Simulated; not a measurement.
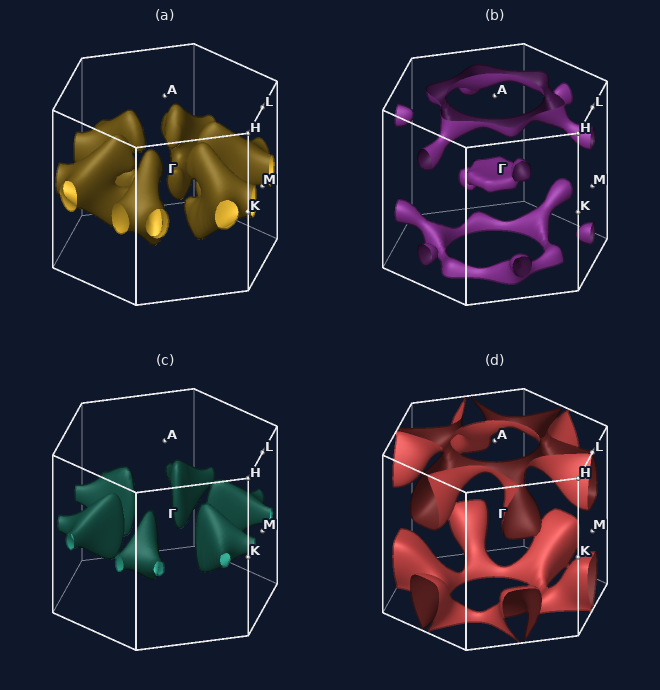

A computed Fermi surface in the first Brillouin zone. Each panel holds one band. The brighter face of a sheet looks towards empty states.

Question: Which Bravais lattice has this zone?

Answer: Hexagonal.

Question: What do the sheets look like?

Answer: Panel (a): two hole pockets in a ring or shell around K (each 5.7 % of the zone).
Panel (b): one electron pocket centred at A (3.8 % of the zone) and one electron pocket centred at Γ (0.53 % of the zone).
Panel (c): two hole pockets in a ring or shell around K (each 2.9 % of the zone).
Panel (d): an open sheet between a empty part that runs through the repeated zones in all directions and a filled one that does so in two.
A pocket cut by a face of the zone is counted once with the part on the opposite face.

The surface was computed for EuGe₂ in space group P-3m1; other compounds with the same structure and electron count can look alike.

Method: DFT LDA, scalar-relativistic, plane waves, PAW; levels and slopes on a dense k mesh at the converged density. Collinear spin polarisation. Mesh 24×24×18, interpolated with the band slopes. Unrelaxed database geometry (residual pressure −4 GPa). The cell comes from a database of computed structures, not from a measurement.

The f electrons are treated as band states by a semilocal functional, which places them too near the Fermi level in most such compounds. The run ends with a net moment of 6.9 μB a cell, the order reached from its starting moments, not necessarily the lowest. Spin-orbit coupling is left out; with Eu it can split, shift or remove sheets. A band edge lies within 0.03 eV of the Fermi level, so pockets and density of states there aren't settled. Necks and pockets thinner than about two mesh steps aren't resolved, so separate pockets may in truth be joined.

Cost: the run behind this (3 atoms in its input) took 7.4 min on one thread of Arm Neoverse N1, with a peak memory of 1.8 GiB. Launch command: `dft run input.yaml --threads 1 --pin off --max-ram 3072MiB --backend cpu --events-out ev --progress --plain --runs-dir out`. The host was shared, and the program was a development build.
